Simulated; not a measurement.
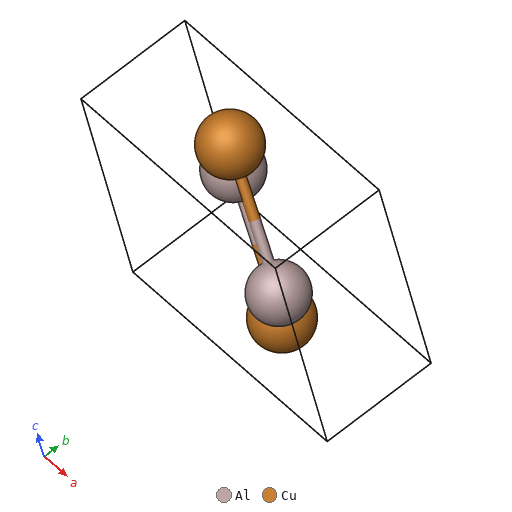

System: Al₂Cu, space group Fm-3m (No. 225). The picture shows the cell.

Structure:
```
CELL_PARAMETERS angstrom
-2.02736 2.02736 2.86699
2.02736 -2.02736 2.86699
2.02736 2.02736 -2.86699
ATOMIC_POSITIONS crystal
Al 0.75000 0.25000 0.50000
Al 0.25000 0.75000 0.50000
Cu 0.50000 0.50000 0.00000
```

Displacement pattern for amplitude 1 (x, y, z for each atom, in the order of the cell):
```json
{"atom": "Al1", "x": "1.00", "y": "0.00", "z": "0.00"}
{"atom": "Al2", "x": "1.00", "y": "0.00", "z": "0.00"}
{"atom": "Cu3", "x": "-0.85", "y": "0.00", "z": "0.00"}
```

Method: a normal mode of the cell frozen into a crystal at growing amplitude, by plane-wave density functional theory with PAW datasets, free energies less that of the undisturbed cell; scalar-relativistic. Level: r2SCAN, no spin polarisation.

| setting | value |
| --- | --- |
| wave cutoff | 500 eV |
| k mesh | 16×16×16 |
| occupations | Gaussian |
| smearing width | 0.15 eV |
| k shift | (0, 0, 0) (mesh steps) |
| start | relaxed |

The points at mode amplitude −0.225, −0.075, 0.15 and 0.3 follow from computed ones by symmetry.

What does the calculation give for the energy change and force along the mode against mode amplitude? The mode amplitude takes the values −0.3000, −0.2250, −0.1500, −0.0750, 0.0000, 0.0375, 0.0750, 0.1125, 0.1500, 0.1875, 0.2250, 0.2625, 0.3000 Å.

The energy rises on both sides of the starting structure, which is therefore the lowest of these points. The energy change is 1417.8 meV/cell at mode amplitude −0.3000 Å and 1417.8 meV/cell at 0.3000 Å; the lowest computed point is at mode amplitude 0.0000 Å (0.0 meV/cell), in a single well. The force along the mode falls from 10.9 eV/Å at mode amplitude −0.3000 Å to −10.9 eV/Å at 0.3000 Å, and changes sign near 0.000 Å. The harmonic force constant k (E = k x²/2 near the start) is 26.5 eV/Å².

| mode amplitude, largest move (Å) | energy change (meV/cell) | force along the mode (eV/Å) |
| --- | --- | --- |
| −0.3000 | 1417.8 | 10.9 |
| −0.2250 | 743.7 | 7.2 |
| −0.1500 | 312.8 | 4.4 |
| −0.0750 | 75.5 | 2.0 |
| 0.0000 | 0.0 | 0.0 |
| 0.0375 | 18.7 | −1.0 |
| 0.0750 | 75.5 | −2.0 |
| 0.1125 | 172.4 | −3.1 |
| 0.1500 | 312.8 | −4.4 |
| 0.1875 | 501.3 | −5.7 |
| 0.2250 | 743.7 | −7.2 |
| 0.2625 | 1046.7 | −9.0 |
| 0.3000 | 1417.8 | −10.9 |

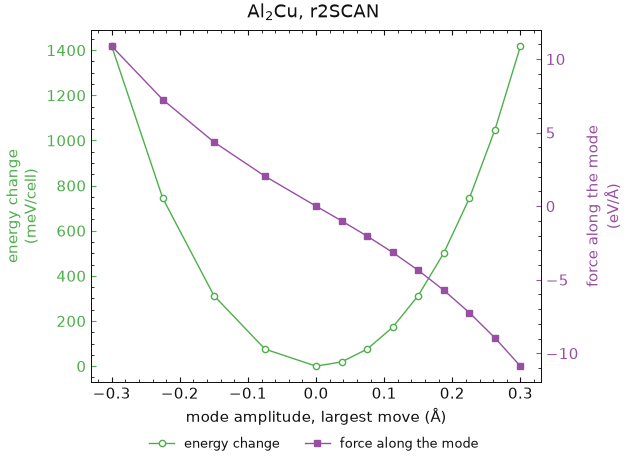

Time and hardware: 9 of the runs behind this (r2SCAN single point; inputs of 3 atoms) took 30 to 55 s of wall time each (median 44 s), on 1 to 2 threads of Intel Xeon Platinum 8375C (Ice Lake) or Intel Xeon at 2.7 GHz. Launch command of the longest: `dft run input.yaml --threads 2 --pin off --max-ram 5120MiB --backend cpu --events-out ev --progress --plain --runs-dir out`. The hosts were shared, so the times are rough. The program was a development build.
